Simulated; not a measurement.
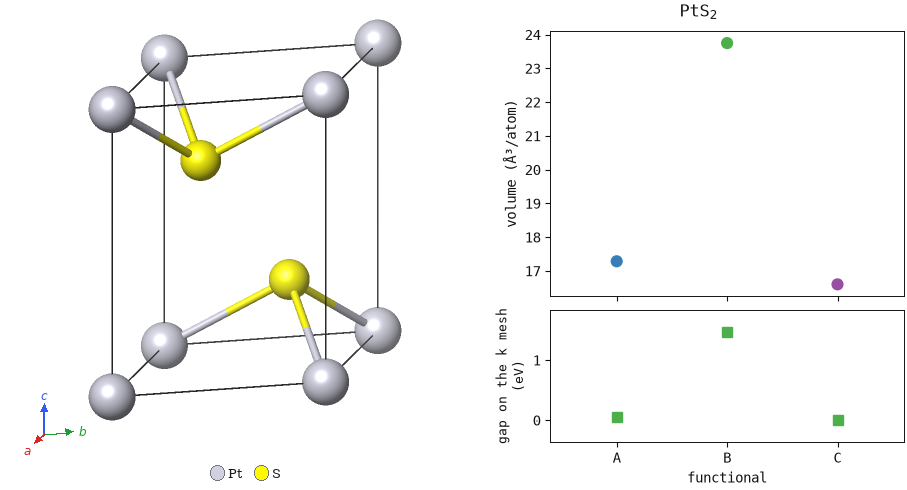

The plot gives the computed volume by functional, with the gap on the k mesh below, for PtS₂, space group P-3m1 (No. 164). The labels are replaced by letters. In alphabetical order the cases are: LDA; PBE; PBE+D3(BJ). The conventional cell is drawn beside the plot.

Starting cell:
```yaml
crystal:
  lattice:
    - [3.57798, 0.00000, 0.00000]
    - [-1.78899, 3.09862, 0.00000]
    - [0.00000, 0.00000, 4.75777]
  atoms:
    - { symbol: Pt, position: [0.00000, 0.00000, 0.00000] }
    - { symbol: S, position: [0.33333, 0.66667, 0.25461] }
    - { symbol: S, position: [0.66667, 0.33333, 0.74539] }
```

Method: volume and cell lengths of one structure relaxed by several density functionals; plane waves with PAW datasets, Γ-centred k mesh. All runs: no spin polarisation.

occupations Gaussian; smearing width 0.01 eV.

The space group named is that of the starting cell.

Which letter stands for which functional?

A: PBE+D3(BJ) (17.3 Å³/atom); B: PBE (23.8 Å³/atom); C: LDA (16.6 Å³/atom).

Caveats: a crossing between the sampled k points may be missed; narrow smearing for a metal; weakly bound, no dispersion correction.

Wall times with 3 atoms in the input, where recorded: PBE+D3(BJ) cell relaxation, 19 s on one thread of Intel Xeon 6975P-C (Granite Rapids); LDA cell relaxation, 38 s on one thread of Arm Neoverse V1; PBE cell relaxation, 2.8 min on one thread of Arm Neoverse V1. Each time covers all that its run computed. The hosts were shared, so the times are rough. The program was a development build.
